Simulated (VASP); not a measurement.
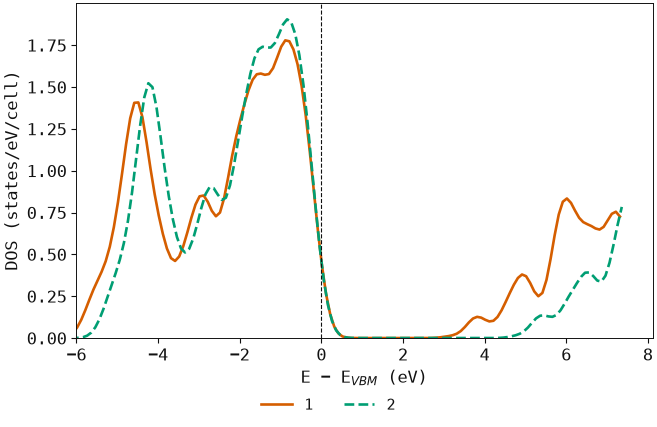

Total densities of states of zincblende AlN, space group F-43m (No. 216), 2 atoms in the primitive cell (cubic a = 4.377 Å), by two methods on the same cell. The DOS curves are built from the levels of the k mesh with Gaussians 0.55 eV wide, which also blur the band edges; ripples of that width can come from the mesh. Each is counted from its own valence-band top.

Which curve is which? The methods: PBEsol, TB-mBJ.

1 is PBEsol; 2 is TB-mBJ. PBEsol gives a gap of 3.18 eV and TB-mBJ gives a gap of 4.81 eV.

Settings. PBEsol: VASP PAW PBE potentials, release 64 (Al, N), no spin polarisation, no spin-orbit coupling, 10×10×10 k mesh, 520 eV cutoff, Gaussian smearing of 0.02 eV (VASP 6.6.1). TB-mBJ: VASP PAW PBE potentials, release 64 (Al, N), no spin polarisation, no spin-orbit coupling, 10×10×10 k mesh, 520 eV cutoff, Gaussian smearing of 0.02 eV (VASP).

Gaps are the smallest over all k points computed. The PAW data sets were made with another functional. The usual form of AlN is wurtzite. The cell was derived from a database entry in an earlier step, so it needn't be the measured one. TB-mBJ: this is a model potential built to give gaps, with no total energy. LDA, GGA and most meta-GGA functionals understate gaps.

Wall-clock times with 2 atoms in the input: PBEsol band structure, 16 s; TB-mBJ band structure, 58 s. They ran on one MPI rank of Intel Xeon Platinum 8259CL (Skylake/Cascade Lake). Launch command: `mpirun -np 1 vasp_std > vasp.out`. The times give a sense of scale, and aren't a controlled comparison. The hosts were shared, so the times are rough.
